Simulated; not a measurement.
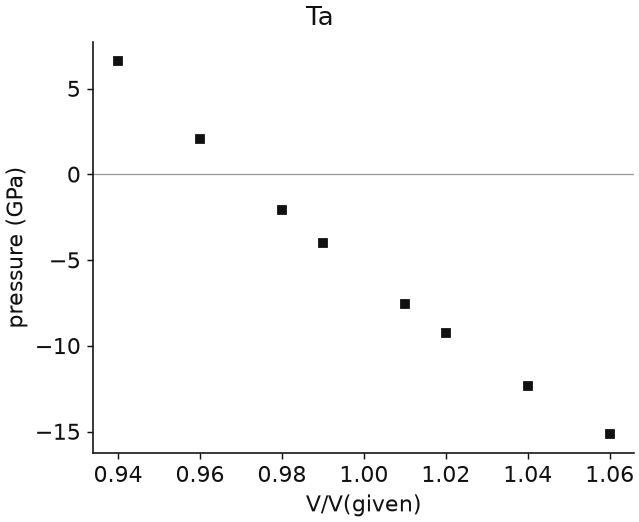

Calculation: periodic Kohn-Sham DFT of a crystal at fixed atoms, scaled to the stated factor times the given cell; pressure positive in compression. Level: PBEsol.

| setting | value |
| --- | --- |
| method | frozen-core PAW |
| relativity | scalar |
| k mesh | 15×15×15 |
| occupations | Fermi–Dirac |
| smearing width | 0.08 eV |
| wave cutoff | 420 eV |
| PAW set | soft_2 |

Cell as given: a = 2.984 Å, b = 2.984 Å, c = 2.984 Å, α = 60.00°, β = 60.00°, γ = 60.00°; 1 atom.

Figure. Pressure against V/V(given) for Ta, space group Fm-3m (No. 225).

V(given) is 18.79 Å³/atom.

The pressure falls from 6.6 GPa at V/V(given) 0.94 to −15.2 GPa at 1.06, and changes sign near 0.97. The volume at zero pressure from a fit of the pressures is 18.2 Å³/atom. The bulk modulus from that fit is 201 GPa.

Limits of the calculation: PAW files made with PBE; no spin-orbit coupling on heavy atoms.

Cost: 8 timed runs behind this took 2.6 to 3.4 s of wall time each (median 2.8 s), on one thread of Arm Neoverse V1. Launch command: `dft run input.yaml --threads 1 --pin off --max-ram 3072MiB --backend cpu --events-out ev --progress --plain --runs-dir out`. The hosts were shared, and the program was a development build.
